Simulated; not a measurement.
**Cd4Te3Se: density, localisation and related maps**

Input

```
crystal:
  lattice:
    - [2.3113620153, 1.3344654817, 15.0417649634]
    - [-2.3113620153, 1.3344654817, 15.0417649634]
    - [0.0, -2.6689309634, 15.0417649634]
  atoms:
    - { symbol: Cd, position: [0.996619, 0.996619, 0.996619] }
    - { symbol: Cd, position: [0.253525, 0.253525, 0.253525] }
    - { symbol: Cd, position: [0.501004, 0.501004, 0.501004] }
    - { symbol: Cd, position: [0.748916, 0.748916, 0.748916] }
    - { symbol: Te, position: [0.18992, 0.18992, 0.18992] }
    - { symbol: Te, position: [0.437637, 0.437637, 0.437637] }
    - { symbol: Te, position: [0.68553, 0.68553, 0.68553] }
    - { symbol: Se, position: [0.936849, 0.936849, 0.936849] }
basis:
  ecutwfc: 420
kpoints:
  mp_grid: { grid: [12, 12, 12] }
hamiltonian:
  xc: pbe
scf:
  occupations: { method: gaussian, width: 0.02 }
output:
  forces: true
  stress: true
  eigenvalues: true
  write_density: true
  write_potential: true
  elf: true
  volumetric_format: npy
relax:
  adjacent_minimum: "off"
  f_tol: 0.005
  max_steps: 80
  cell: { stress_tol: 0.05 }
```

Run with:

```sh
dft run input.yaml --threads 4 --pin off --max-ram 9216MiB --backend cpu --events-out ev --progress --plain --runs-dir out
```

Below, planes, directions and counts refer to the conventional cell (a = 4.61 Å, b = 4.61 Å, c = 45.11 Å, α = 90.00°, β = 90.00°, γ = 120.00°).

The fields are those of the relaxed geometry.

Space group R3m; a cell that goes back to a database of computed crystals (as listed there, or changed since), not necessarily the ambient phase.

Theory: DFT PBE, scalar-relativistic, plane waves, PAW.

The density is the valence pseudo-density of a PAW calculation; it isn't the true density close to the nuclei.

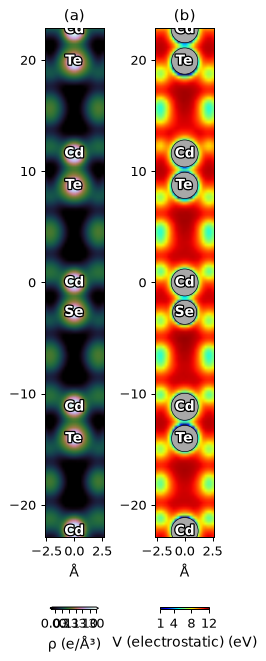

Figure 1. (a) valence electron density; (b) electrostatic potential energy of an electron on the (100) plane of the conventional cell. Grey discs cover the atomic cores in the potential map.

**What do the fields say about this system?**

- The section cuts through Cd, Te and Se sites.
- Cd–Se (2.69 Å): the density is about 0.36 e/Å³ at the midpoint.
- Cd–Te (2.87 Å): ρ is about 0.32 e/Å³ halfway.
- Between the atoms the lowest density in this plane is 0.006 e/Å³.
- Outside the cores the potential energy rises away from the atoms and is highest about 2.6 Å from the nearest atoms; its zero is arbitrary.

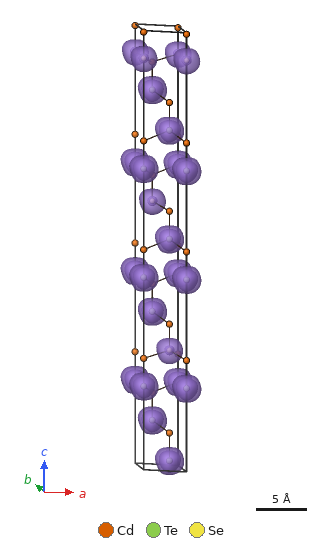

Figure 2. Isosurface of the electron localisation function at 0.6 (purple), seen slightly off an axis. Only the valence region is drawn (cores and ρ < 0.01 e/Å³ removed). Sticks mark near contacts.

**What do the ELF domains correspond to?**

At this value the surface marks out three regions wrapped around Se (the valence shell of each) and nine regions wrapped around Te (the valence shell of each), counted in one cell of 24 atoms. Any copies at cell faces, edges or corners count once.


Cd–Se (2.69 Å): the ELF is about 0.40 at the midpoint and 0.15 at its lowest between the atoms. Cd–Te (2.84 Å): the ELF is about 0.50 at the midpoint and 0.15 at its lowest between the atoms.

**Does the calculation make it a metal, or give it a gap?**

It is gapped, with a Kohn–Sham gap of 0.30 eV at the computed k-points, an upper bound to the gap of this method.

The PBE cell relaxation behind this (8 atoms in its input) took 12 min of wall time on 4 threads of Arm Neoverse V1, with a peak memory of 3 GiB. The host was shared, and the program was a development build.
